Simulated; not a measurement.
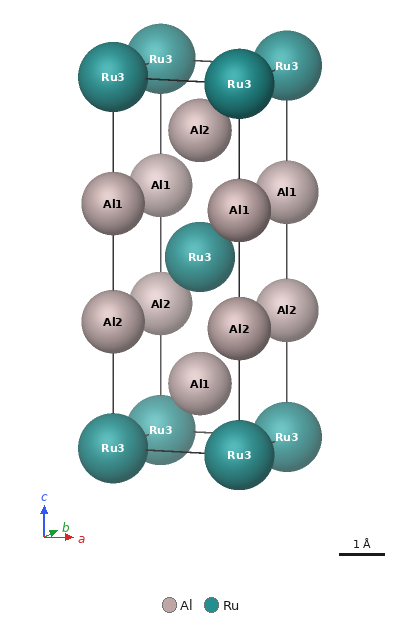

**Figure 1.** The structure (spheres-only view of the cell 2 times as large as that of the calculation, set on its symmetry axes, seen slightly off an axis; atoms are numbered from 1 in the order of the input).

# Al2Ru: a failed or faulty run and its cure

System: Al2Ru (I4/mmm, 3 atoms in the cell).
Method of run A: DFT, PBEsol, plane waves, PAW, Ueff = 30 eV on Ru f.

The structure derives from a Materials Project entry. Text and figures count atoms from 1; the logs count them from 0 in places.

**Input, run A**
```yaml
crystal:
  lattice:
    - [-1.5138585155, 1.5138585155, 4.2115520738]
    - [1.5138585155, -1.5138585155, 4.2115520738]
    - [1.5138585155, 1.5138585155, -4.2115520738]
  atoms:
    - { symbol: Al, position: [0.6590760825, 0.6590760825, 0.0] }
    - { symbol: Al, position: [0.3409239175, 0.3409239175, 0.0] }
    - { symbol: Ru, position: [0.0, 0.0, 0.0] }
basis:
  ecutwfc: 420
kpoints:
  mp_grid: { grid: [22, 22, 22] }
hamiltonian:
  xc: pbesol
  hubbard: { sites: [{ species: Ru, l: f, u_eff: 30.0 }] }
scf:
  occupations: { method: gaussian, width: 0.15 }
  max_iter: 50
output:
  forces: true
  eigenvalues: true
  stress: true
```

Launched with:
```bash
dft run input.yaml --threads 2 --pin off --max-ram 5120MiB --backend cpu --events-out ev --progress --plain --runs-dir out
```

Hardware: 2 threads of Intel Xeon (Sapphire Rapids), 32 GiB of memory available, shared host.

**Output (run A)**
```
Error: inconsistent input (hamiltonian.hubbard.sites[].l, hamiltonian.hubbard.sites[].shell): the file of Ru doesn't list 4f, and it can't be added: PBE doesn't bind the shell 4f of the free atom, whose level lies at +1.07 eV. Type an atom or ion with it (hamiltonian.pseudopotentials.projection_atoms), take another file or name another shell
```

**What went wrong, and how is the input to be mended?**

A setting was made wrong on purpose: a U on a shell that isn't there (`hamiltonian.hubbard`). The program refused the input: “inconsistent input (hamiltonian.hubbard.sites[].l, hamiltonian.hubbard.sites[].shell): the file of Ru doesn't list 4f, and it can't be added: PBE doesn't bind the shell 4f of the free atom, whose level lies at +1.07 eV …”

A run of the same system that converges differs from this input as follows (lines with − go, lines with + come):
```diff
-  hubbard: { sites: [{ species: Ru, l: f, u_eff: 30.0 }] }
-  max_iter: 50
```

**Output, shortened to warnings, some set-up lines, iterations and results (run B)**
```
Basis set: ecut = 420 eV, 739 PW (Γ), FFT grids on a1+a3, a2+a3, a3, exchange–correlation on 48×48×64 points (8 copies of the dense FFT grid, shifted against one another)
Symmetry: 16 space group operations
k-points: 834 of 10648
Initial density: superposition of atomic densities (neutral atoms: chi_scale 0, normalization atom), corrected by the library's trained network
[...]
SCF iter   1: F=—  HF=-6867.472766 eV  |F-HF|=—  |Δ(HF+E_count)|=         —  Δρ=8.21e-3  dr2=2.97e-2  ethr=1.77e-3  ⟨swp⟩=5.1  Hψ=67554  notcnv=0
SCF iter   2: F=—  HF=-6867.467053 eV  |F-HF|=—  |Δ(HF+E_count)|=   5.71e-3  Δρ=2.74e-3  dr2=2.22e-3  ethr=1.35e-4  ⟨swp⟩=1.6  Hψ=23263  notcnv=0
SCF iter   3: F=—  HF=-6867.466715 eV  |F-HF|=—  |Δ(HF+E_count)|=   3.38e-4  Δρ=1.57e-3  dr2=7.82e-4  ethr=1.01e-5  ⟨swp⟩=1.4  Hψ=12857  notcnv=0
SCF iter   4: F=—  HF=-6867.466507 eV  |F-HF|=—  |Δ(HF+E_count)|=   2.08e-4  Δρ=2.11e-4  dr2=1.19e-5  ethr=3.55e-6  ⟨swp⟩=2.6  Hψ=19469  notcnv=0
SCF iter   5: F=—  HF=-6867.466523 eV  |F-HF|=—  |Δ(HF+E_count)|=   1.58e-5  Δρ=3.89e-5  dr2=4.39e-7  ethr=5.40e-8  ⟨swp⟩=2.6  Hψ=20968  notcnv=0
SCF iter   6: F=-6867.466523 eV  HF=-6867.466523 eV  |F-HF|=3.26e-9  |Δ(HF+E_count)|=   7.32e-8  Δρ=5.10e-6  dr2=6.03e-9  ethr=4.55e-10  ⟨swp⟩=5.0  Hψ=60010  notcnv=0
SCF 1 converged in 6 iterations: F = -6867.466523 eV  dr2 = 6.03e-9
SCF converged after 6 iterations
Free energy (F): -6867.466523 eV
Harris-Foulkes:  -6867.466523 eV  (|F-HF|=3.26e-9)
Internal energy: -6867.464646 eV  (E = F + TS)
E sigma→0 (E₀):  -6867.465584 eV
Entropy (-TS):   -0.001876 eV (-0.625 meV/atom)
Fermi energy:    15.134184 eV
--- Per-component energies (eV) ---
  E_band       = -124.527594
  E_kinetic    = 571.484210
  E_local      = -2106.401769  (includes V_loc(G=0)·N_el)
  E_nonlocal   = 366.815320
  E_hartree    = 789.019687
  E_xc         = -273.049543
  E_vxc        = -303.167545  (∫ρ·V_xc dr)
  E_paw        = -4310.385022  (= ΣΔE_a)
  E_vpaw       = -231.295308  (= ΣTr[D̂ρ^β])
  E_aug_tail   = -0.000196  (compensation charges beyond the density's cutoff)
  E_ewald      = -1905.238907
  E_core_change = 0.291574  (= ΣΔE_core)
  E_smearing   = -0.001876  (= −TS)
  E_closure    = 0.000000  (closes the sum)
  Σ components = -6867.466523   (vs F -6867.466523, Δ=0.00e0)
--- Forces (eV/Å), atoms counted from 1 ---
  atom   1  Al    -0.00000000     0.00000000    -0.04722822
  atom   2  Al     0.00000000    -0.00000000     0.04722822
  atom   3  Ru     0.00000000     0.00000000    -0.00000000
  max |Σ_I F_I| component: 2.78e-17 eV/Å
--- Stress (GPa, compression-positive) ---
       14.998725       0.000000       0.000000
        0.000000      14.998725       0.000000
        0.000000       0.000000       7.892913
  P = ⅓ Tr σ = 12.6301 GPa (126.301 kbar)
```

**The two runs side by side**

```tsv
quantity	run A	run B
outcome	refused	converged
free energy per atom (eV)	–	−2289.1555
gap on the mesh (eV)	–	0.00
pressure (GPa)	–	12.63
volume per atom (Å³)	–	12.87
largest force (eV/Å)	–	0.047
SCF iterations	–	6
irreducible k-points	–	834
plane waves at Γ	–	739
```

Notes on run B: The cell is under a pressure of 12.6 GPa at this level, so it is not at its volume of zero pressure.
